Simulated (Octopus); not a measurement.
# AlCu3 (Fm-3m) in Octopus: reference runs

Reference runs on AlCu3: the cell as given.

Program: Octopus 16.4. These are calculated values, not measurements. Logs are shortened: lines on timing, memory, paths and dates and some standing lists are left out, and cuts for length are marked.

## (1) The structure

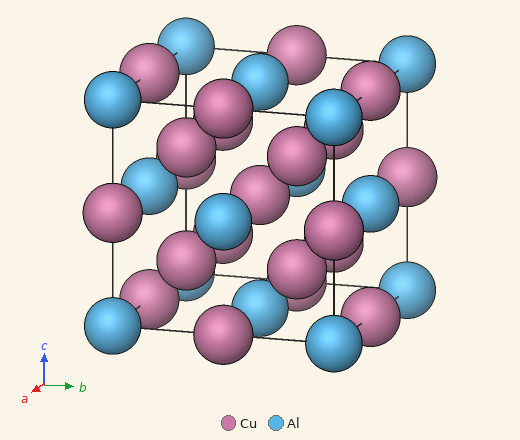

The structure, seen slightly off an axis (copper pink, aluminium blue).

The cell comes from a database or a generator and needn't be the stable form of this composition.

## (2) Single point, PBEsol

The input, inp:

```
CalculationMode = gs
UnitsOutput = eV_Angstrom
PeriodicDimensions = 3
ExperimentalFeatures = yes
PseudopotentialSet = pseudodojo_pbesol
%LatticeParameters
 1*angstrom | 1*angstrom | 1*angstrom
%
%LatticeVectors
 0 | 2.888010988 | 2.888010988
 2.888010988 | 0 | 2.888010988
 2.888010988 | 2.888010988 | 0
%
%ReducedCoordinates
 "Cu" | 0.75 | 0.75 | 0.75
 "Cu" | 0.25 | 0.25 | 0.25
 "Cu" | 0.5 | 0.5 | 0.5
 "Al" | 0 | 0 | 0
%
%Spacing
 0.12763326*angstrom | 0.12763326*angstrom | 0.12763326*angstrom
%
DerivativesOrder = 8
%KPointsGrid
 8 | 8 | 8
%
KPointsUseSymmetries = yes
XCFunctional = gga_x_pbe_sol + gga_c_pbe_sol
SmearingFunction = fermi_dirac
Smearing = 0.05*eV
ExtraStates = 14
Eigensolver = chebyshev_filter
ConvRelDens = 3e-7
MaximumIter = 120
```

Potentials or basis: pseudodojo_pbesol (PseudoDojo 0.4, PBEsol).

Run with:

```bash
OMP_NUM_THREADS=1 octopus > out.log
```

out.log:

```text
Running octopus

[... 17 lines left out ...]

****************************** Species *******************************
  Species 'Cu'
    type             : pseudopotential
    file             : 'Cu.upf'
    file format      : UPF2
    valence charge   : 19.0
    atomic number    :  29
    form on file     : kleinman-bylander
    lmax             : 2
    llocal           : -1
    projectors per l : 2
    total projectors : 6
    application form : kleinman-bylander
    orbitals         : 10
    bound orbitals   : 10

  Species 'Al'
    type             : pseudopotential
    file             : 'Al.upf'
    file format      : UPF2
    valence charge   : 3.0
    atomic number    :  13
    form on file     : kleinman-bylander
    lmax             : 2
    llocal           : -1
    projectors per l : 2
    total projectors : 6
    application form : kleinman-bylander
    orbitals         :  4
    bound orbitals   :  4

**********************************************************************

***************************** Symmetries *****************************
Space group No.  225
International: Fm-3m
Schoenflies: Oh^5
Info: The system has    48 symmorphic symmetries that can be used.
  Index                Rotation matrix                      Fractional translations
    1 :     1   0   0     0   1   0     0   0   1      0.000000    0.000000    0.000000
    2 :    -1   0   0     0  -1   0     0   0  -1      0.000000    0.000000    0.000000
    3 :     1   0  -1     1   0   0     1  -1   0      0.000000    0.000000    0.000000
    4 :    -1   0   1    -1   0   0    -1   1   0      0.000000    0.000000    0.000000
    5 :     0   1  -1     1   0  -1     0   0  -1      0.000000    0.000000    0.000000
    6 :     0  -1   1    -1   0   1     0   0   1      0.000000    0.000000    0.000000
[... 40 lines left out ...]
   47 :     0   1  -1    -1   1   0     0   1   0      0.000000    0.000000    0.000000
   48 :     0  -1   1     1  -1   0     0  -1   0      0.000000    0.000000    0.000000
Info: The system also has     0 nonsymmorphic symmetries (not used for electrons).
**********************************************************************

Input: [CurvMethod = curv_affine]
[... 269 lines left out ...]
      1      10     -106.300017    2.000000   ( 5.9E-05)
      1       7     -106.299868    2.000000   ( 7.9E-05)
[... 23 lines left out ...]
     44      15       25.708685    0.000000   ( 1.4E-01)
     44      19       25.784380    0.000000   ( 1.7E-01)
     44      12       26.366128    0.000000   ( 1.9E-01)
     44       8       26.609527    0.000000   ( 1.7E-01)
     44       4       26.774515    0.000000   ( 1.6E-01)
     44       2       27.571125    0.000000   ( 1.5E-01)
     43       1       28.676952    0.000000   ( 1.0E-01)
     44       1       29.073387    0.000000   ( 1.6E-01)

Density of states:

----------------------%-----------------------------------------------
----------------------%-----------------------------------------------
----------------------%--------------------------------%--------------
----------------------%--------------------------------%%-------------
----------------------%--------------------------------%%-------------
----------------------%--------------------------------%%-------------
----------------------%--------------------------------%%-------------
%---------------------%--------------------------------%%-------------
%---------------------%-------------------------------%%%-%%-%-%%-----
%---------------------%-----------------------------%%%%%%%%%%%%%%%%--
                                                         ^

Fermi energy =     4.901189 eV

**********************************************************************

*********************** SCF CYCLE ITER #    2 ************************
 etot  = -1.56720673E+04 abs_ev   =  1.74E+02 rel_ev   =  9.13E-02
 ediff =        2.64E+01 abs_dens =  4.26E+00 rel_dens =  7.09E-02
Matrix vector products: 725
Converged eigenvectors: 0
[... 163 lines left out ...]
*********************** SCF CYCLE ITER #   16 ************************
 etot  = -1.55302076E+04 abs_ev   =  5.36E-05 rel_ev   =  2.87E-08
 ediff =        8.59E-06 abs_dens =  1.53E-06 rel_dens =  2.55E-08
Matrix vector products: 725
Converged eigenvectors: 244

#  State  KPoint  Eigenvalue [eV]  Occupation    Error
      1       1     -109.485812    2.000000   ( 1.5E-08)
      1       2     -109.485698    2.000000   ( 8.5E-09)
      1       3     -109.485664    2.000000   ( 8.5E-09)
      1       4     -109.485522    2.000000   ( 8.4E-09)
      1       5     -109.485429    2.000000   ( 6.7E-09)
      1       6     -109.485384    2.000000   ( 6.7E-09)
      1      10     -109.485306    2.000000   ( 6.6E-09)
      1       7     -109.485180    2.000000   ( 8.4E-09)
[... 23 lines left out ...]
     44      19       23.320500    0.000000   ( 2.8E-02)
     43       3       23.829658    0.000000   ( 1.6E-02)
     44       3       23.882811    0.000000   ( 2.3E-02)
     43       2       23.968333    0.000000   ( 2.1E-02)
     44       2       24.011768    0.000000   ( 1.5E-02)
     44       4       24.057459    0.000000   ( 1.7E-02)
     43       1       26.998755    0.000000   ( 1.0E-02)
     44       1       27.093091    0.000000   ( 1.9E-02)

Density of states:

-------------------------------------------------------%--------------
-------------------------------------------------------%--------------
-------------------------------------------------------%--------------
---------------------%---------------------------------%--------------
---------------------%---------------------------------%%-------------
---------------------%---------------------------------%%-------------
---------------------%---------------------------------%%-------------
%--------------------%%--------------------------------%%-------------
%--------------------%%-------------------------------%%%--%%%-%%%%---
%--------------------%%------------------------------%%%%%%%%%%%%%%---
                                                         ^

Fermi energy =     3.399219 eV

**********************************************************************

Info: SCF converged in   16 iterations

** Warning:
**   Some of the states are not fully converged!

Info: Number of matrix-vector products:      11600
Info: Finished writing information to 'restart/gs'.

Octopus emitted 20 warnings.
```

static/info:

```text
**

********************** Brillouin zone sampling ***********************
Dimensions of the k-point grid      =  8  8  8
Total number of k-points            = 512
Number of symmetry-reduced k-points = 29

List of k-points:
[... 1385 lines left out ...]
      rel_evsum =  2.86880737E-08 ( 0.00000000E+00)

Forces on the ions [eV/A]
 Ion                        x              y              z
   1        Cu  -6.80565340E-22   2.26855113E-21   4.53710226E-22
   2        Cu  -6.80565340E-22  -2.26855113E-21  -4.53710226E-22
   3        Cu   6.80565340E-22   0.00000000E+00   0.00000000E+00
   4        Al   6.80565340E-22   0.00000000E+00   0.00000000E+00
 ----------------------------------------------------------
 Max abs force   6.80565340E-22   2.26855113E-21   4.53710226E-22
   Total force   0.00000000E+00   0.00000000E+00   0.00000000E+00
```

Run time: 16 min. Hardware: 1 thread of Arm Neoverse V2, shared host; peak memory 2 GiB.

Results:

| Item | Value |
| --- | --- |
| Free energy | -15530.2109 eV |
| Band gap on the k mesh | none (metal or under the smearing width) |
